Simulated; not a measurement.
Here is a crystal structure:

```yaml
crystal:
  lattice:
    - [3.43500, 0.00000, 0.00000]
    - [0.00000, 3.43500, 0.00000]
    - [0.00000, 0.00000, 3.43500]
  atoms:
    - { symbol: Gd, position: [0.00000, 0.00000, 0.00000] }
    - { symbol: Rh, position: [0.50000, 0.50000, 0.50000] }
```

Q: Before looking at a picture, describe the arrangement of atoms.

A: It has the composition GdRh. The lattice is primitive cubic and the space group Pm-3m (No. 221). The arrangement is known as caesium chloride (CsCl, B2) type. There are 2 atoms in the cell: 1 Gd, 1 Rh. Around each Gd lie eight Rh in a cubic arrangement at 2.97 Å. Rh bonds to eight Gd in a cubic arrangement at 2.97 Å. The bonds build a three-dimensional framework.

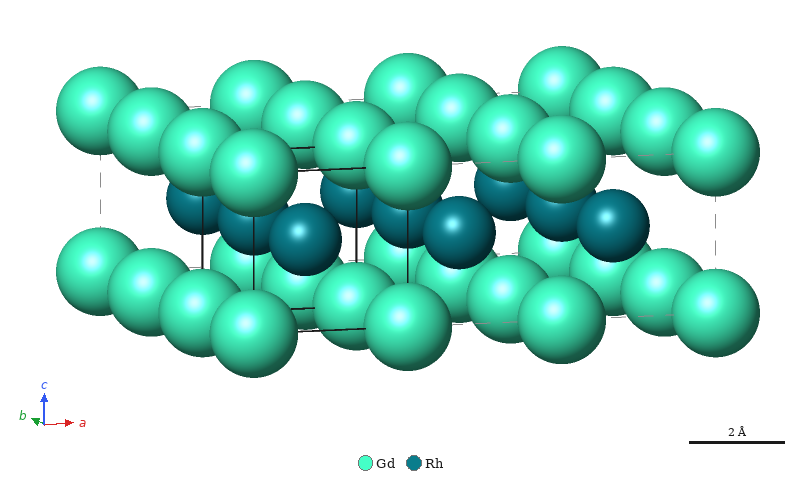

This spheres-only model is shown slightly off an axis. The drawing covers 3×3×1 cells, and the solid lines enclose one conventional unit cell. Colours: gadolinium teal, rhodium blue.

It goes back to a structure as deposited in the Crystallography Open Database. Earlier steps of the study may have refined or changed the cell and positions. It was run through an electronic-structure code as a DFT input.

Time and hardware: the run behind this (2 atoms in its input) took 74 s on one thread (processor not recorded). The program was a development build.
